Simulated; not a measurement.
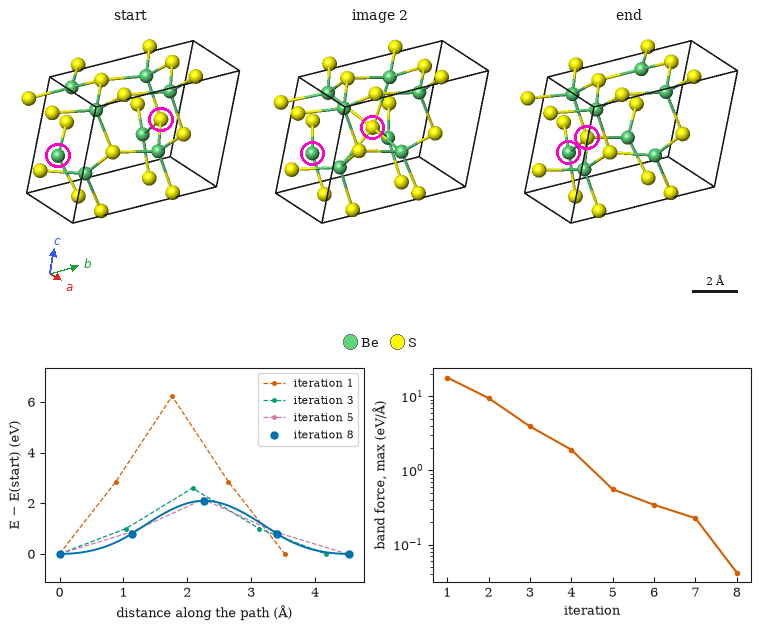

NEB run on a defect cell of composition Be₈S₇ (cell charge +2) with an S vacancy (15 atoms in the cell). Images are numbered from 0 (start) to 4 (end). The plot follows the band through its iterations. The picture is a ball-and-stick view of the reduced simulation cell (origin moved), seen slightly off an axis. The atoms that move most are ringed. Lengths and directions refer to the drawn axes. Bonds to atoms that aren't drawn are left out.

Method: DFT PBE, scalar-relativistic, plane waves, PAW. Settings: plane-wave cutoff 420 eV; k-point mesh 4 × 4 × 4; Gaussian smearing 0.05 eV; 3 movable images; no climbing image; force threshold 0.05 eV/Å; iteration limit 60.

Question: Judge this run.

Answer: The run is converged, with reservations. The band converged in 8 iterations. The largest component of the band force went from 18 to 0.042 eV/Å. No image climbed, so unless symmetry puts the highest image on the saddle point, the true maximum along this path can be higher. The first iteration put the highest image at 6.23 eV. The barrier is about 2.10 eV in both directions, with image 2 at the top; the ends have the same energy.

Limits of the set-up: the periodic images lie only 6.9 Å apart, so the values are limited by the cell's size; the cell is charged, on a uniform background, and energies carry no finite-size correction.

Run time: the PBE path search behind this (15 atoms in its input) needed 3.8 min of wall time on 4 threads of Arm Neoverse V1, with a peak memory of 1.5 GiB. Launch command: `dft run input.yaml --threads 4 --pin off --max-ram 9216MiB --backend cpu --events-out ev --progress --plain --runs-dir out`. The host was shared, so the time is rough. The program was a development build.
